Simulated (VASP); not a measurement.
## Energy of BiTe along an even scaling of the cell

System: BiTe (R-3m, 2 atoms in the cell).
Method: Kohn-Sham DFT of a periodic cell, PBE, VASP PAW PBE potentials, recommended, no spin polarisation (VASP 6.6.1).

The 7 runs differ only in the geometry, by an even scaling of the cell at fixed fractional positions. The structure derives from a Materials Project entry.

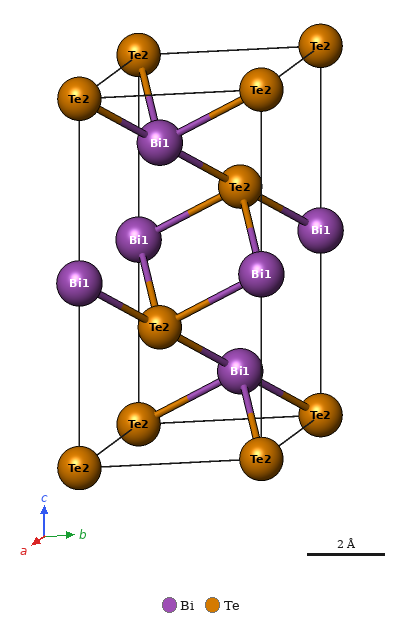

Figure 1. The structure of run 4 (ball-and-stick view of the cell 3 times as large as that of the calculation, set on its symmetry axes, seen slightly off an axis; atoms are numbered from 1 in the order of the input).

**INCAR of run 4**
```
SYSTEM = BiTe
  ALGO = Normal
  EDIFF = 1E-7
  ENCUT = 520
  GGA = PE
  ISIF = 2
  ISMEAR = -1
  LASPH = .TRUE.
  LCHARG = .TRUE.
  LELF = .TRUE.
  LREAL = .FALSE.
  LVHAR = .TRUE.
  LWAVE = .FALSE.
  NBANDS = 18
  NELM = 100
  PREC = Accurate
  SIGMA = 0.05
```

**KPOINTS of run 4**
```
k-points
0
G
  7 7 7
  0 0 0
```

**POSCAR of run 4**
```
BiTe
1.0
    2.4227077728      1.3987509848      3.3172919545
   -2.4227077728      1.3987509848      3.3172919545
    0.0000000000     -2.7975019696      3.3172919545
Bi Te
1 1
Direct
    0.5000000000      0.5000000000      0.5000000000
    0.0000000000      0.0000000000      0.0000000000
```

Command:
```bash
cat potpaw_PBE.64/Bi_d/POTCAR potpaw_PBE.64/Te/POTCAR > POTCAR
mpirun -np 1 vasp_std > vasp.out
```

Run 6 has the same physical settings and fractional positions; its lattice vectors (Å) are:
```
   2.454589    1.417158    3.360946
  -2.454589    1.417158    3.360946
   0.000000   -2.834315    3.360946
```

**Results, with one run withheld**

| run | volume per atom (Å³) | free energy per atom, from the lowest run given (meV) | pressure (GPa) |
| --- | --- | --- | --- |
| 1 | 31.701 | 22.44 | 3.56 |
| 2 | 32.376 | 10.02 | 2.28 |
| 3 | 33.050 | 2.73 | 1.13 |
| 4 | 33.725 | 0.00 | 0.10 |
| 5 | 34.399 | 1.37 | −0.82 |
| 6 | 35.074 | ? | ? |
| 7 | 35.748 | 14.70 | −2.39 |

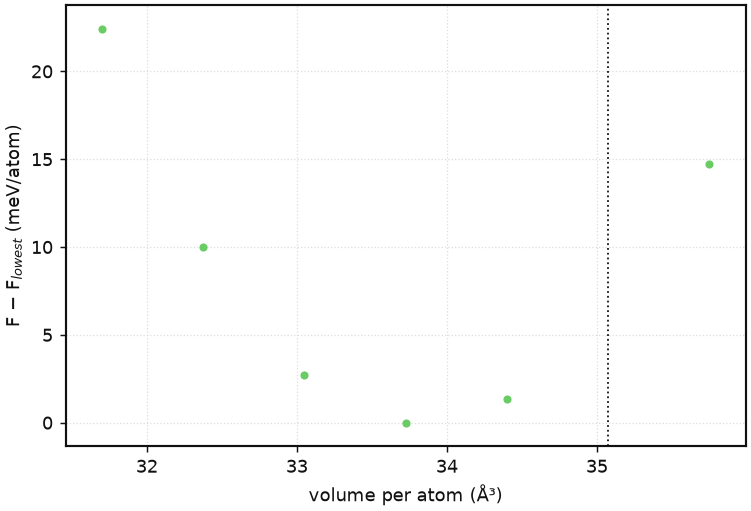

Figure 2. Free energy per atom of the runs given; the dotted line marks run 6.

Estimate the energy of run 6 from the others.

A cubic polynomial in V^(−2/3) (the Birch–Murnaghan form), fitted to the 6 runs given, misses them by under 0.01 meV per atom. With x = V^(−2/3) − 0.09631 Å⁻², it reads F = 0.56723 + 1744.8 x + 1.2519e+06 x² + 3.7079e+06 x³ (meV per atom). At run 6 it gives 6.40 meV per atom, and the run itself gives 6.39. The slope of the fit gives a pressure −dF/dV of −1.60 GPa there, and the run prints −1.65 GPa. The fit has its minimum at 33.825 Å³ per atom, where V d²F/dV² gives 47.9 GPa. Cell shape and fractional positions are held, so this is the stiffness under even scaling; the relaxed bulk modulus wasn't computed.

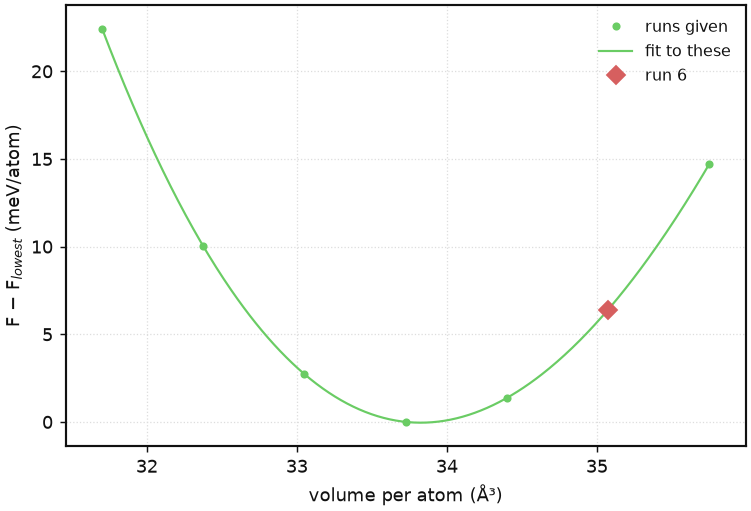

Figure 3. The fit and the withheld run.

**OSZICAR and lines of OUTCAR (run 6)**
```
N       E                     dE             d eps       ncg     rms          rms(c)
DAV:   1     0.157423059400E+03    0.15742E+03   -0.98192E+03  1584   0.111E+03
DAV:   2     0.484924762446E+01   -0.15257E+03   -0.14843E+03  1690   0.302E+02
DAV:   3    -0.686198611916E+01   -0.11711E+02   -0.11613E+02  1914   0.881E+01
DAV:   4    -0.720102388178E+01   -0.33904E+00   -0.33874E+00  1972   0.162E+01
DAV:   5    -0.721389566954E+01   -0.12872E-01   -0.12871E-01  2156   0.291E+00    0.561E+00
DAV:   6    -0.715765640861E+01    0.56239E-01   -0.18919E-01  2254   0.245E+00    0.346E+00
DAV:   7    -0.716146612148E+01   -0.38097E-02   -0.36332E-02  1826   0.922E-01    0.854E-01
DAV:   8    -0.716170962366E+01   -0.24350E-03   -0.47043E-03  1836   0.458E-01    0.160E-01
DAV:   9    -0.716185340859E+01   -0.14378E-03   -0.58714E-04  1896   0.147E-01    0.596E-02
DAV:  10    -0.716185483993E+01   -0.14313E-05   -0.33496E-05  2028   0.332E-02    0.364E-02
DAV:  11    -0.716185663978E+01   -0.17999E-05   -0.33427E-05  1938   0.440E-02    0.667E-03
DAV:  12    -0.716185549977E+01    0.11400E-05   -0.76343E-06  1968   0.219E-02    0.441E-03
DAV:  13    -0.716185539934E+01    0.10043E-06   -0.49791E-07  1900   0.498E-03    0.190E-03
DAV:  14    -0.716185533479E+01    0.64549E-07   -0.36504E-08   962   0.178E-03
   1 F= -.71618553E+01 E0= -.71559576E+01  d E =-.117954E-01
[... from OUTCAR:]
  free energy    TOTEN  =        -7.16185533 eV
  energy without entropy =       -7.15005994  energy(sigma->0) =       -7.15595764
 E-fermi :   6.2114     XC(G=0):  -9.3024     alpha+bet :-10.6793
  free  energy   TOTEN  =        -7.1618553348 eV
  energy  without entropy=       -7.1500599425  energy(sigma->0) =       -7.15595764
```

Notes: Spin–orbit coupling is left out, which matters for Bi.

Wall time of the runs with 2 atoms in the input: PBE single point, 18 s; PBE equation of state (6 runs), 20 to 48 s each. They ran on one MPI rank of Intel Xeon 6975P-C (Granite Rapids). Each time covers all that its run computed. The hosts were shared, so the times are rough.
